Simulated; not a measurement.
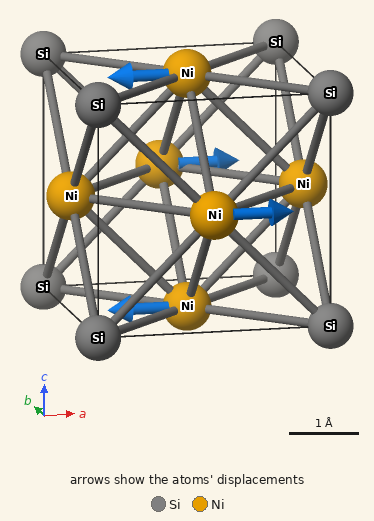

Normal modes of a crystal of SiNi3, space group Pm-3m (No. 221), at the zone centre. The optical levels lie at 190 (×3), 225 (×3), 317 (×3) cm⁻¹. One mode is drawn. Displacements are drawn as blue arrows; their common scale and sign are arbitrary. Style: ball-and-stick. Shown: the cell of the calculation, slightly off an axis.

These are results of an electronic-structure code, DFT PBE, scalar-relativistic, plane waves, PAW, not measurements. (plane-wave cutoff 420 eV; k-point mesh 14 × 14 × 14; occupations fermi dirac; smearing width 0.15 eV; no spin polarisation)

The frequencies depend somewhat on the k-mesh and the smearing.

Q: To which level does it belong?

A: The level at 190 cm⁻¹. This is the T₂u mode (triply degenerate; one member of the set is drawn), the lowest optical level, silent by symmetry (neither infrared- nor Raman-active). The Si atoms stay at rest; atoms of one kind move against one another, with no net shift of their sublattice.

Limits of the set-up: an element that often carries a moment was run without spin polarisation.

Timing: the PBE phonon run behind this took 15 min of wall time on one thread of Intel Xeon at 2.5 GHz (Skylake/Cascade Lake), with a peak memory of 2 GiB. Launch command: `dft run input.yaml --threads 1 --pin off --max-ram 2560MiB --backend cpu --events-out ev --progress --plain --runs-dir out`. The host was shared with other jobs. The program was a development build.
